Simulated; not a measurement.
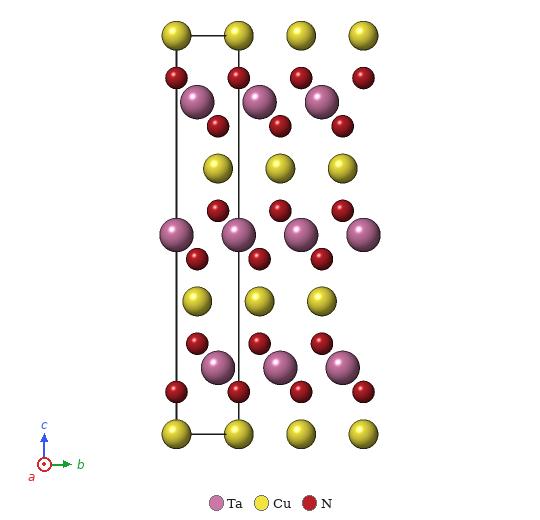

Projection along an edge of the hexagonal mesh, stacking direction c upwards. Every atom sits on one of the three columns of the mesh; call them A, B, C in the order in which they first turn up. The sequence starts with the first layer at or above the cell's origin.

TaCuN₂. Coordinates: coordinates from a relaxation with the program, DFT, PAW plane waves, r2scan.

Question: Read off the stacking sequence over one period.

Answer: Cu(A) – N(A) – Ta(B) – N(C) – Cu(C) – N(C) – Ta(A) – N(B) – Cu(B) – N(B) – Ta(C) – N(A) (twelve layers in 17.39 Å).

Question: How are the N layers alone stacked?

Answer: N layers alone: ACCBBA, a sequence in which some neighbouring layers lie directly above each other.

Question: Which positions between or in the N layers do the other atoms fill?

Answer: Ta: three octahedral sites; Cu: three linear sites (per hexagonal cell).

Run time: the run behind this (4 atoms in its input) needed 60 s of wall time on 2 threads (processor not recorded). Launch command: `dft run input.yaml --threads 2 --pin off --max-ram 3584MiB --backend cpu --events-out ev --progress --plain --runs-dir out`. The program was a development build.
